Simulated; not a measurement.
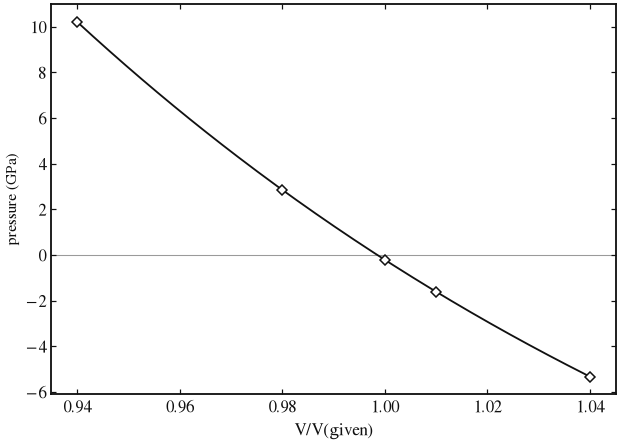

The picture above shows the pressure against V/V(given).

Computed with an electronic-structure code: periodic Kohn-Sham DFT of a crystal at fixed atoms, scaled to the stated factor times the given cell; pressure positive in compression. Level: PBEsol.

### For which of these solids was it computed?
A. TeRh, P6_3/mmc (No. 194), 19.5 Å³/atom
B. ScIn₃, Pm-3m (No. 221), 22.2 Å³/atom
C. SiC, P6_3mc (No. 186), 10.3 Å³/atom

A, TeRh: pressure from −5.3 GPa to 10.2 GPa. The others give: ScIn₃, pressure from −2.576 GPa to 4.284 GPa; SiC, pressure from −11.4 GPa to 10.0 GPa.

For ScIn₃, limits of the calculation: field gradient without spin-orbit coupling on heavy atoms; no gap: field gradients move with the k mesh.

For SiC, limits of the calculation: the atomic fractions, and in a volume scan the shape, are frozen while scaling, which makes layered, chain and framework solids too stiff.

For TeRh, limits of the calculation: field gradient without spin-orbit coupling on heavy atoms; no gap: field gradients move with the k mesh; no spin-orbit coupling on heavy atoms; the atomic fractions, and in a volume scan the shape, are frozen while scaling, which makes layered, chain and framework solids too stiff.

Time and hardware: 13 timed runs behind this (inputs of 4 atoms) needed 6.5 to 20 s of wall time each (median 14 s), on one thread of various AMD EPYC, Arm Neoverse and Intel Xeon processors. The hosts were shared, so the times are rough. The program was a development build.
